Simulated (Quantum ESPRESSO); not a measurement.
## Single-point calculation of CrTe2 (part 2 of 2)

CrTe2 (P-3m1, 3 atoms in the cell); Kohn-Sham DFT of a periodic cell, LDA, GBRV 1.5 LDA, spin-polarised (Quantum ESPRESSO 7.5); cutoff 612.26 eV, 8×8×5 k-mesh, fermi-dirac of 0.05 eV, collinear spins. The structure derives from a Materials Project entry.

Geometry of the input (Å; fractional positions):
```
3.8633  0.0000  0.0000
-1.9316  3.3457  0.0000
0.0000  0.0000  6.1996
Te 0.6667  0.3333  0.7479
Te 0.3333  0.6667  0.2521
Cr 0.0000  0.0000  0.5000
```

What the program printed, continued
```
   -64.6638 -36.3559 -36.3523 -36.3518  -4.2177  -3.1162   3.2874   3.5221
     3.9988   4.6866   5.2353   5.9503   6.2866   6.7282   7.4691   8.5867
     9.3200  12.4142  13.3918  14.2648  14.8253  15.7954  16.3372

          k = 0.1250 0.3608 0.1246 (  2754 PWs)   bands (ev):

   -64.6638 -36.3559 -36.3523 -36.3518  -4.1298  -3.2457   3.1600   3.5943
     4.3274   4.7442   5.1576   5.7914   6.3269   6.7402   7.1694   8.8295
     9.4192  12.5214  13.4143  13.9182  14.4989  15.8387  16.4397

          k = 0.1250 0.3608 0.2493 (  2757 PWs)   bands (ev):

   -64.6638 -36.3559 -36.3523 -36.3518  -3.9296  -3.4987   3.0736   3.4179
     4.7544   4.8554   5.1628   5.9051   6.3453   6.8633   7.0712   8.6458
     9.0846  12.7691  13.1817  14.0233  14.8366  15.4277  16.5176

          k = 0.1250 0.5052 0.0000 (  2760 PWs)   bands (ev):

   -64.6637 -36.3578 -36.3526 -36.3519  -3.6373  -3.1431   2.5073   3.7448
     4.2585   4.6218   4.9890   5.2334   6.4139   6.4993   6.9889   8.4366
     8.9578  11.9703  12.9508  13.9044  15.0537  16.9688  17.6498

          k = 0.1250 0.5052 0.1246 (  2758 PWs)   bands (ev):

   -64.6637 -36.3578 -36.3526 -36.3519  -3.5674  -3.2137   2.4763   3.3820
     4.5497   4.6850   5.0359   5.2641   6.4767   6.5020   6.8437   8.7421
     9.0585  11.9629  13.0644  13.8061  14.6305  15.6000  17.5173

          k = 0.1250 0.5052 0.2493 (  2761 PWs)   bands (ev):

   -64.6637 -36.3578 -36.3526 -36.3519  -3.4338  -3.3358   2.3819   2.9830
     4.5864   4.6623   5.3646   5.6871   6.4978   6.5666   6.7014   8.6919
     9.4974  11.8628  12.8382  13.5081  14.5354  14.9901  17.0160

          k = 0.2500 0.4330 0.0000 (  2778 PWs)   bands (ev):

   -64.6637 -36.3569 -36.3536 -36.3519  -3.6978  -3.0797   2.9973   3.4986
     4.1283   4.1662   4.8917   5.5044   6.4523   6.5077   7.3592   8.0042
     8.7182  11.4954  14.7146  14.9554  15.4623  16.2873  16.5074

          k = 0.2500 0.4330 0.1246 (  2772 PWs)   bands (ev):

   -64.6637 -36.3569 -36.3536 -36.3519  -3.6435  -3.1357   2.9648   3.1983
     4.0935   4.5758   4.8729   5.5389   6.4600   6.5086   7.1158   8.1348
     9.0335  12.0554  13.8016  14.7628  15.1750  16.1052  16.4506

          k = 0.2500 0.4330 0.2493 (  2752 PWs)   bands (ev):

   -64.6637 -36.3569 -36.3536 -36.3519  -3.5081  -3.2742   2.8683   2.9854
     4.1223   4.6118   5.1335   5.6049   6.4762   6.5118   6.8296   8.5874
     9.2968  12.8559  13.1481  14.3755  14.8845  15.6618  16.1272

          k = 0.2500 0.5774 0.0000 (  2772 PWs)   bands (ev):

   -64.6636 -36.3569 -36.3546 -36.3517  -3.3465  -3.1695   2.6473   3.6397
     3.7426   4.6526   4.8497   5.1020   6.3188   6.7564   7.0659   8.0906
     8.1760  11.1102  14.7798  15.7571  16.0046  17.0076  17.0445

          k = 0.2500 0.5774 0.1246 (  2769 PWs)   bands (ev):

   -64.6636 -36.3569 -36.3546 -36.3517  -3.3238  -3.1798   2.6630   3.3977
     3.6234   4.7263   4.9822   5.1679   6.3143   6.6901   6.9422   8.2378
     8.6468  11.6796  14.3184  14.8980  15.1555  16.3953  17.4679

          k = 0.2500 0.5774 0.2493 (  2752 PWs)   bands (ev):

   -64.6636 -36.3569 -36.3546 -36.3517  -3.2695  -3.2139   2.6663   3.0900
     3.6406   4.3999   5.2299   5.4289   6.2995   6.6300   6.7226   8.8406
     9.3128  12.6326  13.3533  13.6617  14.9115  15.7495  16.2885

          k = 0.0000 0.1443-0.1246 (  2761 PWs)   bands (ev):

   -64.6641 -36.3533 -36.3511 -36.3502  -4.9672  -3.5542   2.7100   4.4523
     4.6876   5.7116   5.9445   6.2126   6.9724   7.9742   8.1247   9.0138
     9.2833  12.6744  13.6165  14.6674  15.1218  15.2449  15.8290

          k = 0.0000 0.1443-0.2493 (  2750 PWs)   bands (ev):

   -64.6641 -36.3533 -36.3511 -36.3502  -4.7252  -3.9478   3.6246   4.3210
     4.7143   5.6735   5.9239   5.9500   6.5579   7.7974   7.8725   9.0077
     9.4054  12.7389  13.7869  14.4926  14.8994  14.9002  16.3466

          k = 0.0000 0.2887-0.1246 (  2757 PWs)   bands (ev):

   -64.6639 -36.3542 -36.3527 -36.3509  -4.5306  -3.3468   2.9559   4.1040
     4.3442   4.7553   5.7739   6.0830   6.7506   7.4394   7.7090   8.3940
     9.2349  11.9366  13.2600  14.8498  15.6325  15.6905  16.3437

          k = 0.0000 0.2887-0.2493 (  2743 PWs)   bands (ev):

   -64.6639 -36.3542 -36.3527 -36.3509  -4.3089  -3.6726   3.2982   3.9287
     4.6680   4.7668   5.7569   6.0796   6.6575   7.5278   7.5358   8.1249
     9.0352  11.8900  13.2987  14.4175  15.6855  16.1704  17.1442

          k = 0.0000 0.4330-0.1246 (  2765 PWs)   bands (ev):

   -64.6637 -36.3573 -36.3521 -36.3516  -3.9461  -3.1719   2.5348   3.4923
     4.2170   4.7687   5.8041   5.8392   6.3896   6.7885   7.0872   8.3738
     9.3203  11.5306  12.3559  14.3833  15.0503  15.5353  16.8080

          k = 0.0000 0.4330-0.2493 (  2748 PWs)   bands (ev):

   -64.6637 -36.3573 -36.3521 -36.3516  -3.7834  -3.3649   2.4957   3.1458
     4.7004   4.7267   5.8725   6.0167   6.3169   6.9050   7.1734   8.5402
     8.9655  11.3484  12.3575  13.9190  14.4106  16.1991  17.5886

          k =-0.1250 0.3608-0.1246 (  2754 PWs)   bands (ev):

   -64.6638 -36.3559 -36.3523 -36.3518  -4.1469  -3.2157   2.9820   3.6995
     4.1638   4.6582   5.3025   6.1824   6.3056   6.7965   7.6075   8.1164
     9.2410  12.3316  13.5795  13.8745  14.8540  15.8636  17.0762

          k =-0.1250 0.3608-0.2493 (  2757 PWs)   bands (ev):

   -64.6638 -36.3559 -36.3523 -36.3518  -3.9530  -3.4677   2.9908   3.4260
     4.6340   4.7945   5.2697   6.2060   6.3618   6.9281   7.1845   8.3504
     8.9328  12.3811  13.4690  14.0900  15.3090  15.5421  16.2035

          k =-0.1250 0.5052-0.1246 (  2758 PWs)   bands (ev):

   -64.6637 -36.3578 -36.3526 -36.3519  -3.6108  -3.1572   2.3805   3.3839
     4.3628   4.6938   5.1163   5.6518   6.3580   6.5044   7.1093   8.2844
     9.0053  12.0227  13.0973  13.6687  14.8907  15.6754  17.6639

          k =-0.1250 0.5052-0.2493 (  2761 PWs)   bands (ev):

   -64.6637 -36.3578 -36.3526 -36.3519  -3.5028  -3.2586   2.3131   3.0033
     4.4746   4.7390   5.3175   6.0193   6.3040   6.5102   6.9210   8.6682
     9.1981  11.8455  12.9148  13.6705  14.4580  15.0833  16.9140

 ------ SPIN DOWN ----------

          k = 0.0000 0.0000 0.0000 (  2755 PWs)   bands (ev):

   -61.9028 -33.6947 -33.6607 -33.6607  -5.2365  -3.4921   2.2911   5.5718
     5.5718   8.0369   8.0369   8.2138   8.2138   8.3485   8.4688  10.4487
    10.4487  11.9999  13.1457  14.6524  14.6524  16.8948  17.7348

          k = 0.0000 0.0000 0.1246 (  2743 PWs)   bands (ev):

   -61.9028 -33.6947 -33.6607 -33.6607  -5.1326  -3.7056   2.7504   5.5990
     5.5990   7.2668   7.9326   7.9326   8.2135   8.2135   8.7808  10.5858
    10.5858  12.1383  13.7500  14.5528  14.5528  16.2841  16.9832

          k = 0.0000 0.0000 0.2493 (  2767 PWs)   bands (ev):

   -61.9028 -33.6947 -33.6607 -33.6607  -4.8757  -4.1225   3.8822   5.6458
     5.6458   5.6988   7.7827   7.7827   8.2020   8.2020   8.8518  10.8113
    10.8113  12.4620  14.1433  14.3671  14.3671  16.1238  16.4226

          k = 0.0000 0.1443 0.0000 (  2757 PWs)   bands (ev):

   -61.9028 -33.6944 -33.6623 -33.6611  -5.0788  -3.4242   2.4834   5.1589
     5.5746   6.6775   7.3351   8.0680   8.2925   8.7250   8.7783  10.1355
    10.3879  12.9193  14.0033  14.3529  15.1896  16.0740  16.4114

          k = 0.0000 0.1443 0.1246 (  2761 PWs)   bands (ev):

   -61.9028 -33.6944 -33.6623 -33.6611  -4.9766  -3.6251   2.9034   5.1452
     5.6469   6.6852   7.1629   7.2978   8.2957   8.6878   9.0141  10.0008
    10.6620  13.1068  14.2015  14.5158  14.8260  15.7610  15.9281

          k = 0.0000 0.1443 0.2493 (  2750 PWs)   bands (ev):

   -61.9028 -33.6944 -33.6623 -33.6611  -4.7246  -4.0211   3.9134   4.9589
     5.6768   6.1106   6.7004   7.1236   8.2867   8.6777   9.2577   9.9275
    10.6414  13.2398  14.1239  14.5555  14.8669  15.2979  16.5166

          k = 0.0000 0.2887 0.0000 (  2752 PWs)   bands (ev):

   -61.9026 -33.6936 -33.6662 -33.6620  -4.6377  -3.2683   3.0335   4.1780
     5.0576   5.5825   6.6157   7.1136   8.1473   8.8896   8.9908  10.2371
    10.4743  12.6802  14.0476  14.3005  15.3405  15.9654  16.4045

          k = 0.0000 0.2887 0.1246 (  2757 PWs)   bands (ev):

   -61.9026 -33.6936 -33.6662 -33.6620  -4.5394  -3.4360   3.2607   4.2819
     5.1426   5.7050   6.4261   6.6094   8.1602   8.9026   8.9403  10.4104
    10.5513  12.8797  13.5074  14.3939  15.3696  15.8942  16.4278

          k = 0.0000 0.2887 0.2493 (  2743 PWs)   bands (ev):

   -61.9026 -33.6936 -33.6662 -33.6620  -4.3062  -3.7640   3.6109   4.2445
     5.4126   5.6814   6.2237   6.4858   8.1374   8.9570   9.0563   9.9765
    10.2688  12.6823  13.4933  14.5568  15.4723  16.0253  17.1959

          k = 0.0000 0.4330 0.0000 (  2760 PWs)   bands (ev):

   -61.9024 -33.6929 -33.6701 -33.6629  -4.0344  -3.1780   2.9859   3.8569
     4.1687   5.6197   6.0411   6.0803   8.0108   8.8584   9.0537   9.9842
    10.6543  12.5387  13.1440  13.6361  14.6779  17.0260  17.3188

          k = 0.0000 0.4330 0.1246 (  2765 PWs)   bands (ev):

   -61.9024 -33.6929 -33.6701 -33.6629  -3.9449  -3.2937   2.9083   3.6401
     4.7648   5.7334   5.7737   5.9571   8.0234   8.8857   8.9974  10.5117
    10.5850  11.9850  12.9633  13.7982  15.1400  15.7640  17.2857

          k = 0.0000 0.4330 0.2493 (  2748 PWs)   bands (ev):

   -61.9024 -33.6929 -33.6701 -33.6629  -3.7594  -3.5004   2.8191   3.2414
     5.5703   5.6636   5.8151   6.1937   7.9723   8.9089   9.0085  10.1433
    10.5443  11.8318  12.8477  13.2033  15.1018  16.3650  18.1089

          k = 0.0000-0.5774 0.0000 (  2762 PWs)   bands (ev):

   -61.9023 -33.6926 -33.6717 -33.6633  -3.6179  -3.2690   2.4827   3.7952
     4.6766   5.2539   5.7405   5.7791   7.9529   8.8437   8.9349   9.8383
    10.7268  12.6326  12.8052  13.4911  14.4087  17.0286  17.6626

          k = 0.0000-0.5774 0.1246 (  2756 PWs)   bands (ev):

   -61.9023 -33.6926 -33.6717 -33.6633  -3.5805  -3.2948   2.3777   3.4033
     4.9162   5.5564   5.7698   6.0091   7.9488   8.8401   8.9423  10.0771
    10.4663  11.9147  12.5574  14.2239  15.0118  15.4622  17.0132

          k = 0.0000-0.5774 0.2493 (  2754 PWs)   bands (ev):

   -61.9023 -33.6926 -33.6717 -33.6633  -3.4879  -3.3687   2.2833   2.9186
     5.3573   5.4474   6.1984   6.3966   7.8675   8.8318   8.9508  10.1131
    10.6556  11.4928  12.2514  13.1238  14.8381  16.3143  17.7600

          k = 0.1250 0.2165 0.0000 (  2748 PWs)   bands (ev):

   -61.9026 -33.6939 -33.6649 -33.6619  -4.7788  -3.3107   2.8559   4.5981
     5.3710   5.5515   6.5588   7.4864   8.3259   8.9584   8.9877   9.9033
    10.4328  13.7744  13.8677  14.7145  15.1599  15.2394  15.6670

          k = 0.1250 0.2165 0.1246 (  2751 PWs)   bands (ev):

   -61.9026 -33.6939 -33.6649 -33.6619  -4.6834  -3.4810   3.1457   4.6741
     5.3389   5.5025   6.5547   7.1709   8.3827   8.8296   9.1302   9.9949
    10.1813  13.5254  14.2350  14.3800  14.6102  15.9930  16.2532

          k = 0.1250 0.2165 0.2493 (  2744 PWs)   bands (ev):

   -61.9026 -33.6939 -33.6649 -33.6619  -4.4445  -3.8332   3.7827   4.4843
     5.4657   5.6583   6.4158   6.5397   8.4322   8.8254   9.3086   9.7449
     9.9602  13.6214  14.1258  14.2648  15.1831  15.6593  16.3469

          k = 0.1250 0.3608 0.0000 (  2746 PWs)   bands (ev):

   -61.9024 -33.6931 -33.6684 -33.6632  -4.2512  -3.1767   3.4921   3.7154
     4.3002   5.2495   5.9246   6.5708   8.3344   8.9571   9.0766   9.7569
    10.4924  12.7818  13.7115  14.4583  15.0958  16.0276  16.5685

          k = 0.1250 0.3608 0.1246 (  2754 PWs)   bands (ev):

   -61.9024 -33.6931 -33.6684 -33.6632  -4.1636  -3.3038   3.3228   3.8463
     4.6710   5.2779   5.7918   6.3490   8.4210   8.8544   9.0105   9.9337
    10.5652  12.7980  13.8280  14.2240  14.7378  16.0254  16.6740

          k = 0.1250 0.3608 0.2493 (  2757 PWs)   bands (ev):

   -61.9024 -33.6931 -33.6684 -33.6632  -3.9585  -3.5606   3.2817   3.6200
     5.3121   5.5096   5.6529   6.2347   8.4137   8.8100   9.0072   9.8155
    10.2358  13.0397  13.6267  14.2377  15.1428  15.6710  16.5900

          k = 0.1250 0.5052 0.0000 (  2760 PWs)   bands (ev):

   -61.9023 -33.6926 -33.6708 -33.6642  -3.6912  -3.1938   2.7292   3.8862
     4.4572   5.0236   5.5237   5.7067   8.3852   8.8425   8.9955   9.8020
    10.1563  12.3867  13.4208  14.0816  15.2898  17.1811  17.6699

          k = 0.1250 0.5052 0.1246 (  2758 PWs)   bands (ev):

   -61.9023 -33.6926 -33.6708 -33.6642  -3.6241  -3.2614   2.6749   3.4945
     4.8304   5.2204   5.4546   5.7804   8.3860   8.8252   8.9563   9.9603
    10.2925  12.3260  13.4761  14.0438  14.8837  15.8150  17.6748

          k = 0.1250 0.5052 0.2493 (  2761 PWs)   bands (ev):

   -61.9023 -33.6926 -33.6708 -33.6642  -3.4892  -3.3867   2.5868   3.0577
     5.0148   5.1990   5.9814   6.0447   8.2548   8.8530   8.9334   9.8569
    10.7454  12.0799  13.1121  13.6875  15.0302  15.2842  17.2448

          k = 0.2500 0.4330 0.0000 (  2778 PWs)   bands (ev):

   -61.9023 -33.6926 -33.6696 -33.6654  -3.7465  -3.1367   3.2164   3.7154
     4.3096   4.5583   5.3764   5.9152   8.5398   8.8477   9.1789   9.5069
    10.0588  11.8490  15.0011  15.1733  15.6888  16.4553  16.7464

          k = 0.2500 0.4330 0.1246 (  2772 PWs)   bands (ev):

   -61.9023 -33.6926 -33.6696 -33.6654  -3.6922  -3.1927   3.1825   3.3643
     4.3924   4.9498   5.2588   6.0678   8.5418   8.8353   9.0302   9.5937
    10.2421  12.3994  14.0352  14.9834  15.4577  16.3256  16.6525

          k = 0.2500 0.4330 0.2493 (  2752 PWs)   bands (ev):

   -61.9023 -33.6926 -33.6696 -33.6654  -3.5552  -3.3331   3.0605   3.1535
     4.3747   4.9177   5.7593   6.1920   8.5421   8.7871   8.9015   9.8041
    10.4289  13.0903  13.5348  14.6396  15.0046  15.8951  16.4387

          k = 0.2500 0.5774 0.0000 (  2772 PWs)   bands (ev):

   -61.9022 -33.6923 -33.6697 -33.6667  -3.4069  -3.2230   2.8644   3.9091
     4.0208   4.9095   5.2500   5.3106   8.5348   8.9304   9.0914   9.5968
     9.6430  11.5267  15.0877  15.8790  16.2295  17.1540  17.2583

          k = 0.2500 0.5774 0.1246 (  2769 PWs)   bands (ev):

   -61.9022 -33.6923 -33.6697 -33.6667  -3.3836  -3.2341   2.8762   3.5957
     3.8393   4.9862   5.3802   5.6731   8.5248   8.8948   9.0198   9.6453
     9.9606  12.0641  14.5440  15.1716  15.3435  16.5926  17.6286

          k = 0.2500 0.5774 0.2493 (  2752 PWs)   bands (ev):

   -61.9022 -33.6923 -33.6697 -33.6667  -3.3278  -3.2702   2.8703   3.2195
     3.8636   4.5564   5.9183   6.0953   8.4992   8.8621   8.9214   9.9470
    10.4680  12.9136  13.5899  14.0033  15.1348  15.9385  16.6358

          k = 0.0000 0.1443-0.1246 (  2761 PWs)   bands (ev):

   -61.9028 -33.6944 -33.6623 -33.6611  -4.9782  -3.6217   2.8936   5.2097
     5.5590   6.4175   7.4065   7.4545   8.2953   8.7485   9.1389  10.1193
    10.1950  12.8547  13.9228  14.8519  15.4048  15.4674  16.2392

          k = 0.0000 0.1443-0.2493 (  2750 PWs)   bands (ev):

   -61.9028 -33.6944 -33.6623 -33.6611  -4.7267  -4.0181   3.9122   4.9348
     5.6169   6.2334   6.5467   7.2769   8.2988   8.7072   9.2715  10.1032
    10.3614  12.9698  14.0588  14.7920  15.0898  15.2628  16.6350

          k = 0.0000 0.2887-0.1246 (  2757 PWs)   bands (ev):

   -61.9026 -33.6936 -33.6662 -33.6620  -4.5523  -3.4115   3.1630   4.4985
     4.6813   5.5128   6.7698   7.3648   8.0731   8.9426   9.2438   9.7388
    10.1344  12.2864  13.4135  15.2454  15.8690  15.9660  16.6092

          k = 0.0000 0.2887-0.2493 (  2743 PWs)   bands (ev):

   -61.9026 -33.6936 -33.6662 -33.6620  -4.3238  -3.7397   3.5843   4.1823
     5.1994   5.5596   6.7023   6.7190   8.1157   8.9984   9.3224   9.5853
    10.0083  12.2175  13.4720  14.7585  15.9815  16.5272  17.4046

          k = 0.0000 0.4330-0.1246 (  2765 PWs)   bands (ev):

   -61.9024 -33.6929 -33.6701 -33.6629  -3.9848  -3.2325   2.7444   3.7031
     4.4366   5.4834   6.2971   6.6453   7.9546   8.8548   9.1061   9.7356
    10.3406  12.0290  12.5193  14.8568  15.3057  15.7461  17.0027

          k = 0.0000 0.4330-0.2493 (  2748 PWs)   bands (ev):

   -61.9024 -33.6929 -33.6701 -33.6629  -3.8185  -3.4284   2.7087   3.2753
     5.1891   5.4675   6.3562   6.7053   7.8960   8.8884   9.0790   9.9565
    10.0471  11.7651  12.3814  14.2535  15.0000  16.4806  17.7890

          k =-0.1250 0.3608-0.1246 (  2754 PWs)   bands (ev):

   -61.9024 -33.6931 -33.6684 -33.6632  -4.1794  -3.2772   3.1858   3.9714
     4.4373   5.2011   6.0056   6.8031   8.2605   8.9300   9.2107   9.5111
    10.2904  12.7127  13.7337  14.0935  15.2783  16.1561  17.2665

          k =-0.1250 0.3608-0.2493 (  2757 PWs)   bands (ev):

   -61.9024 -33.6931 -33.6684 -33.6632  -3.9810  -3.5317   3.2151   3.6323
     5.0825   5.4343   5.8806   6.5850   8.3072   8.8836   9.0341   9.7249
    10.0142  12.7498  13.5650  14.4429  15.5662  15.9160  16.5313

          k =-0.1250 0.5052-0.1246 (  2758 PWs)   bands (ev):

   -61.9023 -33.6926 -33.6708 -33.6642  -3.6615  -3.2132   2.5909   3.5281
     4.6248   5.1597   5.6377   6.1207   8.2782   8.8632   9.0161   9.7010
    10.1504  12.5019  13.3592  13.8611  15.2421  15.8891  17.8551

          k =-0.1250 0.5052-0.2493 (  2761 PWs)   bands (ev):

   -61.9023 -33.6926 -33.6708 -33.6642  -3.5502  -3.3189   2.5214   3.0911
     4.8815   5.2872   5.8096   6.4463   8.1711   8.8755   8.9679   9.8407
    10.4117  12.2065  12.9799  13.9288  14.9620  15.4230  17.1915

     the Fermi energy is     7.1363 ev

!    total energy              =    -228.57501643 Ry
     estimated scf accuracy    <          4.9E-10 Ry
     smearing contrib. (-TS)   =      -0.00121257 Ry
     internal energy E=F+TS    =    -228.57380386 Ry

     The total energy is F=E-TS. E is the sum of the following terms:
     one-electron contribution =    -150.49883955 Ry
     hartree contribution      =      83.61984000 Ry
     xc contribution           =     -51.02798927 Ry
     ewald contribution        =    -110.66681504 Ry

     total magnetization       =     2.48 Bohr mag/cell
     absolute magnetization    =     3.30 Bohr mag/cell

     convergence has been achieved in  12 iterations

     Computing stress (Cartesian axis) and pressure

     negative rho (up, down):  0.000E+00 2.357E-03
          total   stress  (Ry/bohr**3)                   (kbar)     P=      -54.95
  -0.00038619  -0.00000000   0.00000000          -56.81       -0.00        0.00
  -0.00000000  -0.00038619  -0.00000000           -0.00      -56.81       -0.00
  -0.00000000  -0.00000000  -0.00034819           -0.00       -0.00      -51.22

=------------------------------------------------------------------------------=
   JOB DONE.
=------------------------------------------------------------------------------=
```

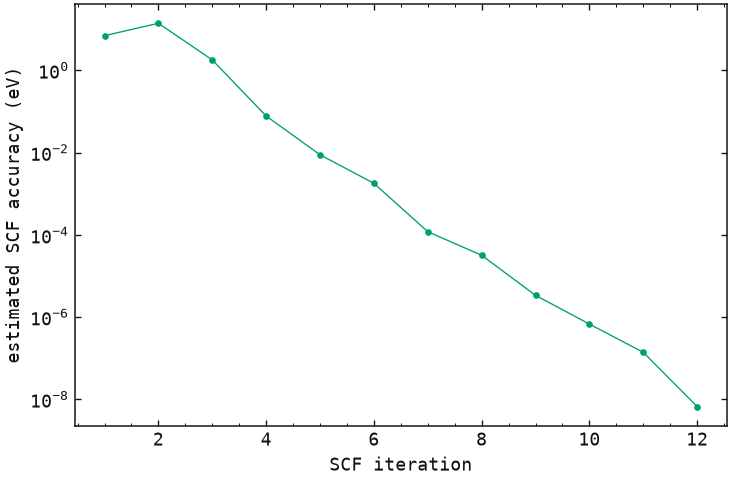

Convergence of the self-consistent field: estimated SCF accuracy against the iteration. The field takes 12 iterations in all.

The LDA single point behind this (3 atoms in its input) took 77 s of wall time on 2 MPI ranks of Intel Xeon Platinum 8259CL (Skylake/Cascade Lake). Command: `OMP_NUM_THREADS=1 mpirun -n 2 pw.x -nk 2 -in pw.in > pw.out`. The host was shared with other jobs.
